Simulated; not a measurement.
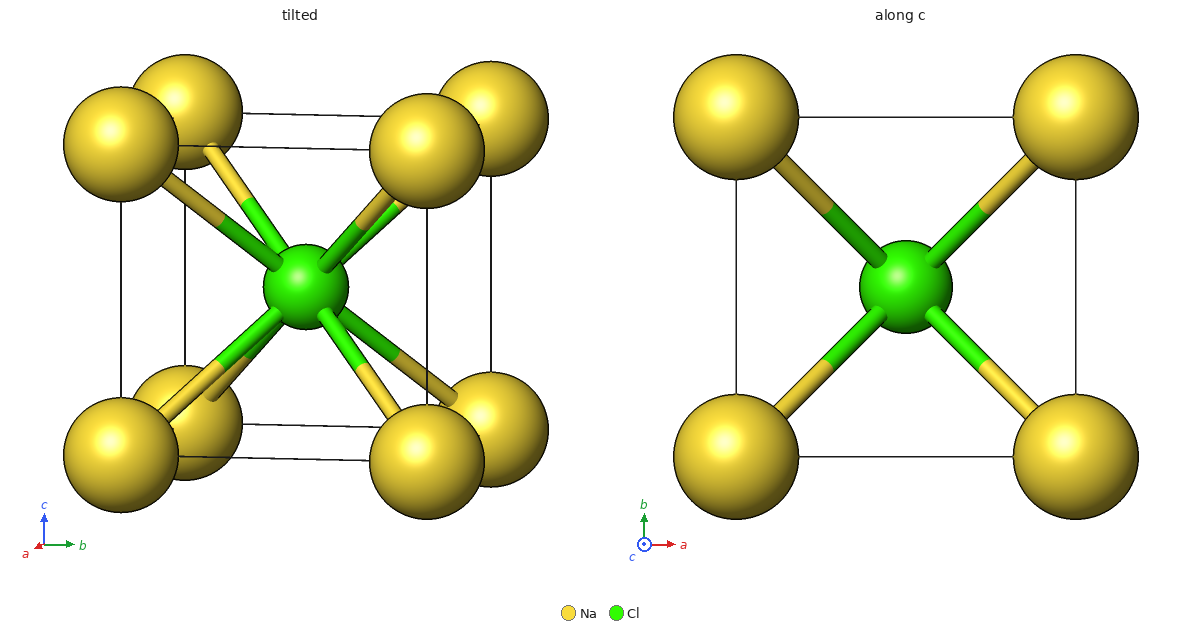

An orthographic ball-and-stick view of the structure, slightly off an axis and along the c axis. The wireframe shows the conventional unit cell. Cell: a = 3.51 Å, b = 3.51 Å, c = 3.51 Å, α = 90.00°, β = 90.00°, γ = 90.00°.

The model was built from a structure listed in the Materials Project. Earlier steps of the study may have refined or changed the cell and positions. It was run through an electronic-structure code as a DFT input.

Q: What structure is drawn here?

A: This is NaCl. Space group: Pm-3m (No. 221). Lattice: primitive cubic. Type of structure: caesium chloride (CsCl, B2) type. Atoms per cell: 2 (1 Na, 1 Cl). Na sits among eight Cl in a cubic arrangement at about 3.0 Å. About every Cl there are eight Na in a cubic arrangement at about 3.0 Å. The bonds build a three-dimensional framework.

The numbers come from DFT PBE, scalar-relativistic, plane waves, PAW, using 420 eV cutoff, a 6×6×6 sampling of the Brillouin zone, Gaussian smearing of 0.02 eV, no spin polarisation.

Q: Classify it as metallic or gapped, with the value.

A: An insulator at this level, with a gap of 3.97 eV, indirect.

Q: What does a Bader analysis give?

A: Na +0.88 e; Cl -0.88 e.

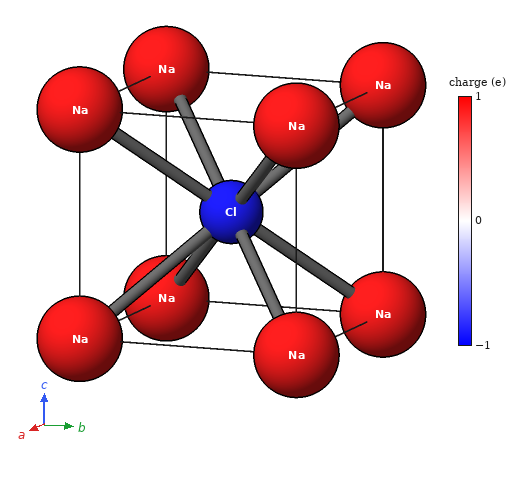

The atoms coloured by those charges. The run's cell of 2 atoms is drawn.

Q: Does this geometry sit at a stationary point of the energy?

A: Yes. All forces vanish to within 0.01 eV/Å. The pressure is 0.0 GPa, close to zero.

The PBE single point behind this (2 atoms in its input) took 6.8 s on one thread of Arm Neoverse V2, with a peak memory of 0.28 GiB. Command: `dft run input.yaml --threads 1 --pin off --max-ram 2560MiB --backend cpu --events-out ev --progress --plain --runs-dir out`. The host was shared, so the time is rough. The program was a development build.
